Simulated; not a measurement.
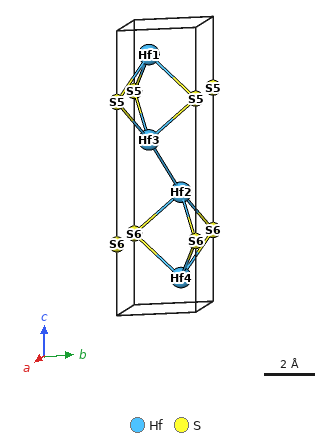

Fig. 1: The structure (ball-and-stick view of the cell of the calculation, seen slightly off an axis; atoms are numbered from 1 in the order of the input). An atom can appear more than once, as a periodic image.

# What a change does: single-point calculation on Hf2S

System: Hf2S (P6₃/mmc, 6 atoms in the cell).
Method of run A: DFT PBE, scalar-relativistic, plane waves, PAW, no spin polarisation.

The structure derives from a Materials Project entry. Text and figures count atoms from 1; the logs count them from 0 in places.

## Input, run A
```yaml
crystal:
  lattice:
    - [3.3742737662, 0.0, 0.0]
    - [-1.6871368831, 2.9222068008, 0.0]
    - [0.0, 0.0, 11.71740703]
  atoms:
    - { symbol: Hf, position: [0.6666666667, 0.3333333333, 0.89981164] }
    - { symbol: Hf, position: [0.3333333333, 0.6666666667, 0.39981164] }
    - { symbol: Hf, position: [0.6666666667, 0.3333333333, 0.60018836] }
    - { symbol: Hf, position: [0.3333333333, 0.6666666667, 0.10018836] }
    - { symbol: S, position: [0.0, 0.0, 0.75] }
    - { symbol: S, position: [0.0, 0.0, 0.25] }
basis:
  ecutwfc: 420
kpoints:
  mp_grid: { grid: [12, 12, 4] }
hamiltonian:
  xc: pbe
scf:
  occupations: { method: gaussian, width: 0.1 }
output:
  forces: true
  stress: true
  eigenvalues: true
```

Launched with:
```bash
dft run input.yaml --threads 1 --pin off --max-ram 2560MiB --backend cpu --events-out ev --progress --plain --runs-dir out
```

Hardware: 1 thread of AMD EPYC (Zen 5), 32 GiB of memory available, shared host.

## Output, shortened to warnings, some set-up lines, iterations and results (run A)
```
Basis set: ecut = 420 eV, 2271 PW (Γ), exchange–correlation on 48×48×160 points (8 copies of the dense FFT grid, shifted against one another)
Symmetry: 24 space group operations
k-points: 57 of 576
Initial density: superposition of atomic densities (neutral atoms: chi_scale 0, normalization atom), corrected by the library's trained network
[...]
SCF iter   1: F=—  HF=-64695.716832 eV  |F-HF|=—  |Δ(HF+E_count)|=         —  Δρ=4.99e-3  dr2=4.09e-2  ethr=1.77e-3  ⟨swp⟩=5.1  Hψ=12849  notcnv=0  defer=14
SCF iter   2: F=—  HF=-64695.714116 eV  |F-HF|=—  |Δ(HF+E_count)|=   2.72e-3  Δρ=3.23e-3  dr2=2.09e-2  ethr=3.52e-5  ⟨swp⟩=2.0  Hψ=4892  notcnv=0  defer=18
SCF iter   3: F=—  HF=-64695.711020 eV  |F-HF|=—  |Δ(HF+E_count)|=   3.10e-3  Δρ=7.40e-4  dr2=1.90e-3  ethr=1.80e-5  ⟨swp⟩=2.0  Hψ=6100  notcnv=0  defer=18
SCF iter   4: F=—  HF=-64695.710492 eV  |F-HF|=—  |Δ(HF+E_count)|=   5.28e-4  Δρ=5.05e-4  dr2=5.56e-4  ethr=1.64e-6  ⟨swp⟩=2.0  Hψ=5981  notcnv=0  defer=18
SCF iter   5: F=—  HF=-64695.710428 eV  |F-HF|=—  |Δ(HF+E_count)|=   6.42e-5  Δρ=2.14e-4  dr2=5.85e-5  ethr=4.80e-7  ⟨swp⟩=2.0  Hψ=5986  notcnv=0  defer=18
SCF iter   6: F=—  HF=-64695.710490 eV  |F-HF|=—  |Δ(HF+E_count)|=   6.14e-5  Δρ=5.74e-5  dr2=5.44e-6  ethr=5.04e-8  ⟨swp⟩=2.0  Hψ=5792  notcnv=0  defer=18
SCF iter   7: F=—  HF=-64695.710490 eV  |F-HF|=—  |Δ(HF+E_count)|=   5.07e-7  Δρ=1.21e-5  dr2=2.06e-7  ethr=4.69e-9  ⟨swp⟩=2.0  Hψ=6124  notcnv=0  defer=18
SCF iter   8: F=-64695.710490 eV  HF=-64695.710490 eV  |F-HF|=8.97e-9  |Δ(HF+E_count)|=   2.32e-8  Δρ=3.59e-6  dr2=1.40e-8  ethr=8.62e-11  ⟨swp⟩=9.2  Hψ=18569  notcnv=0
SCF 1 converged in 8 iterations: F = -64695.710490 eV  dr2 = 1.40e-8
SCF converged after 8 iterations
Free energy (F): -64695.710490 eV
Harris-Foulkes:  -64695.710490 eV  (|F-HF|=8.97e-9)
Internal energy: -64695.695438 eV  (E = F + TS)
E sigma→0 (E₀):  -64695.702964 eV
Entropy (-TS):   -0.015052 eV (-2.509 meV/atom)
Fermi energy:    18.512304 eV
--- Per-component energies (eV) ---
  E_band       = 78.622760
  E_kinetic    = 1912.578039
  E_local      = -22258.177653  (includes V_loc(G=0)·N_el)
  E_nonlocal   = -4921.525535
  E_hartree    = 10452.848091
  E_xc         = -1397.210100
  E_vxc        = -1243.687375  (∫ρ·V_xc dr)
  E_paw        = -28909.987889  (= ΣΔE_a)
  E_vpaw       = 5683.753491  (= ΣTr[D̂ρ^β])
  E_aug_tail   = -0.000002  (compensation charges beyond the density's cutoff)
  E_ewald      = -19574.220391
  E_smearing   = -0.015052  (= −TS)
  E_closure    = 0.000000  (closes the sum)
  Σ components = -64695.710490   (vs F -64695.710490, Δ=0.00e0)
--- Forces (eV/Å), atoms counted from 1 ---
  atom   1  Hf    -0.00000000     0.00000000    -0.08633900
  atom   2  Hf     0.00000000    -0.00000000    -0.08633900
  atom   3  Hf    -0.00000000     0.00000000     0.08633900
  atom   4  Hf    -0.00000000    -0.00000000     0.08633900
  atom   5  S      0.00000000     0.00000000     0.00000000
  atom   6  S     -0.00000000    -0.00000000     0.00000000
  max |Σ_I F_I| component: 2.31e-17 eV/Å
--- Stress (GPa, compression-positive) ---
        1.824494       0.000000       0.000000
        0.000000       1.824494      -0.000000
        0.000000      -0.000000       2.911171
  P = ⅓ Tr σ = 2.1867 GPa (21.867 kbar)
```

Run B used a changed input.

## The two runs side by side

| quantity | run A | run B |
| --- | --- | --- |
| outcome | converged | converged |
| free energy per atom (eV) | −10782.6184 | −10608.8602 |
| energy per atom, smearing taken to zero (eV) | −10782.6172 | −10608.8590 |
| gap on the mesh (eV) | 0.00 | 0.00 |
| pressure (GPa) | 2.19 | −6.34 |
| largest force (eV/Å) | 0.086 | 0.170 |
| SCF iterations | 8 | 8 |
| irreducible k-points | 57 | 57 |
| plane waves at Γ | 2271 | 2271 |
| wall time (shared host) | 6.7 s | 7 s |

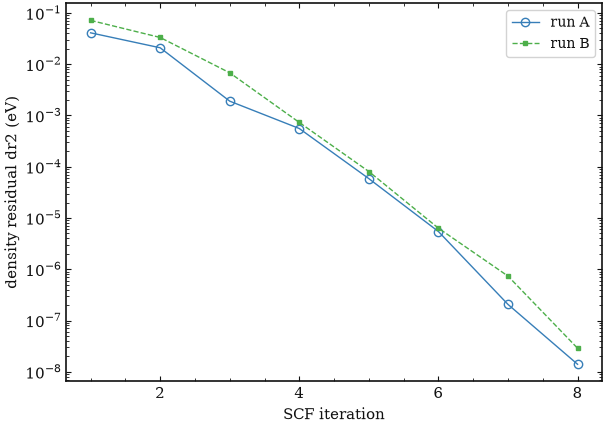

Fig. 2: Convergence of the two runs: density residual dr2 against the SCF iteration. Run A takes 8 iterations in all, and run B takes 8.

What was changed in the input?

The change (lines with − go, lines with + come):
```diff
-  xc: pbe
+  xc: lda
```

The total energies belong to different methods, so their difference says nothing on which is more stable or more accurate. The pressure goes from 2.19 to −6.34 GPa. The largest force goes from 0.086 to 0.170 eV/Å. The functional changes from PBE to LDA. Along LDA, PBEsol, PBE and RPBE the binding weakens and the preferred volume grows, so the same cell is under more pressure with the later ones. The number of SCF iterations is the same.

## Output, shortened to warnings, some set-up lines, iterations and results (run B)
```
Basis set: ecut = 420 eV, 2271 PW (Γ)
Symmetry: 24 space group operations
k-points: 57 of 576
Initial density: superposition of atomic densities (neutral atoms: chi_scale 0, normalization atom), corrected by the library's trained network
[...]
SCF iter   1: F=—  HF=-63653.178401 eV  |F-HF|=—  |Δ(HF+E_count)|=         —  Δρ=6.64e-3  dr2=7.15e-2  ethr=1.77e-3  ⟨swp⟩=5.1  Hψ=12832  notcnv=0  defer=11
SCF iter   2: F=—  HF=-63653.170285 eV  |F-HF|=—  |Δ(HF+E_count)|=   8.12e-3  Δρ=4.29e-3  dr2=3.32e-2  ethr=6.16e-5  ⟨swp⟩=1.4  Hψ=5171  notcnv=0  defer=18
SCF iter   3: F=—  HF=-63653.167031 eV  |F-HF|=—  |Δ(HF+E_count)|=   3.25e-3  Δρ=1.62e-3  dr2=6.79e-3  ethr=2.86e-5  ⟨swp⟩=2.0  Hψ=5947  notcnv=0  defer=18
SCF iter   4: F=—  HF=-63653.161512 eV  |F-HF|=—  |Δ(HF+E_count)|=   5.52e-3  Δρ=7.75e-4  dr2=7.30e-4  ethr=5.85e-6  ⟨swp⟩=2.0  Hψ=6659  notcnv=0  defer=18
SCF iter   5: F=—  HF=-63653.161461 eV  |F-HF|=—  |Δ(HF+E_count)|=   5.17e-5  Δρ=2.61e-4  dr2=8.05e-5  ethr=6.30e-7  ⟨swp⟩=2.0  Hψ=7016  notcnv=0  defer=18
SCF iter   6: F=—  HF=-63653.161415 eV  |F-HF|=—  |Δ(HF+E_count)|=   4.62e-5  Δρ=5.94e-5  dr2=6.32e-6  ethr=6.94e-8  ⟨swp⟩=2.0  Hψ=7007  notcnv=0  defer=18
SCF iter   7: F=—  HF=-63653.161415 eV  |F-HF|=—  |Δ(HF+E_count)|=   8.32e-8  Δρ=2.04e-5  dr2=7.35e-7  ethr=5.45e-9  ⟨swp⟩=2.0  Hψ=7008  notcnv=0  defer=18
SCF iter   8: F=-63653.161414 eV  HF=-63653.161414 eV  |F-HF|=1.46e-8  |Δ(HF+E_count)|=   3.79e-7  Δρ=5.33e-6  dr2=2.88e-8  ethr=8.62e-11  ⟨swp⟩=7.8  Hψ=20043  notcnv=0
SCF 1 converged in 8 iterations: F = -63653.161414 eV  dr2 = 2.88e-8
SCF converged after 8 iterations
Free energy (F): -63653.161414 eV
Harris-Foulkes:  -63653.161414 eV  (|F-HF|=1.46e-8)
Internal energy: -63653.146004 eV  (E = F + TS)
E sigma→0 (E₀):  -63653.153709 eV
Entropy (-TS):   -0.015410 eV (-2.568 meV/atom)
Fermi energy:    18.136323 eV
--- Per-component energies (eV) ---
  E_band       = 40.308828
  E_kinetic    = 1914.424012
  E_local      = -22325.206910  (includes V_loc(G=0)·N_el)
  E_nonlocal   = -4873.929290
  E_hartree    = 10459.457939
  E_xc         = -1384.915937
  E_vxc        = -1244.767955  (∫ρ·V_xc dr)
  E_paw        = -27878.890791  (= ΣΔE_a)
  E_vpaw       = 5650.881238  (= ΣTr[D̂ρ^β])
  E_aug_tail   = -0.000003  (compensation charges beyond the density's cutoff)
  E_ewald      = -19574.220391
  E_core_change = 10.135365  (= ΣΔE_core)
  E_smearing   = -0.015410  (= −TS)
  E_closure    = 0.000000  (closes the sum)
  Σ components = -63653.161414   (vs F -63653.161414, Δ=0.00e0)
--- Forces (eV/Å), atoms counted from 1 ---
  atom   1  Hf    -0.00000000     0.00000000    -0.16967297
  atom   2  Hf     0.00000000     0.00000000    -0.16967297
  atom   3  Hf    -0.00000000    -0.00000000     0.16967297
  atom   4  Hf     0.00000000    -0.00000000     0.16967297
  atom   5  S      0.00000000     0.00000000     0.00000000
  atom   6  S      0.00000000    -0.00000000     0.00000000
  max |Σ_I F_I| component: 7.86e-17 eV/Å
--- Stress (GPa, compression-positive) ---
       -6.188717       0.000000       0.000000
        0.000000      -6.188717      -0.000000
        0.000000      -0.000000      -6.630312
  P = ⅓ Tr σ = -6.3359 GPa (-63.359 kbar)
```

For both runs: Spin–orbit coupling is left out, which matters for Hf. For run B: The cell is under a tension of 6.3 GPa at this level, so it is not at its volume of zero pressure.
